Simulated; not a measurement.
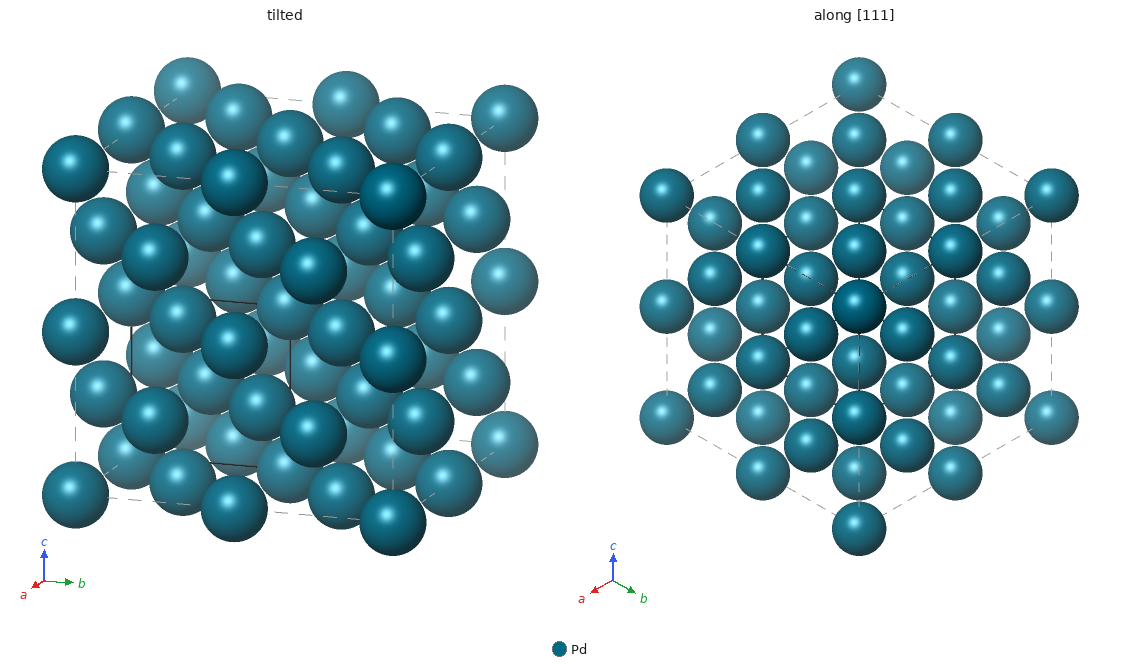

The image is a spheres-only drawing of a crystal, viewed slightly off an axis and along [111]. Solid lines give the conventional unit cell, repeated here 2×2×2 times.

State composition, symmetry and coordination.

The element is palladium. The atoms follow space group Fm-3m (No. 225); the Bravais lattice is face-centred cubic. The prototype is face-centred cubic (Cu type). The cell holds four atoms. Each Pd atom is coordinated by twelve Pd in a cuboctahedral arrangement.

It goes back to a structure as deposited in the Crystallography Open Database. The cell was then strained or its atoms displaced on purpose. It was run through an electronic-structure code as a DFT input.

At this level of theory the cell isn't at rest (compressed, at 7 GPa), so its distances can differ from those at equilibrium, the more so the softer the solid.

The run behind this took 24 s of wall time on one thread of Intel Xeon Platinum 8259CL (Skylake/Cascade Lake), with a peak memory of 0.47 GiB. The host was shared with other jobs. The program was a development build.
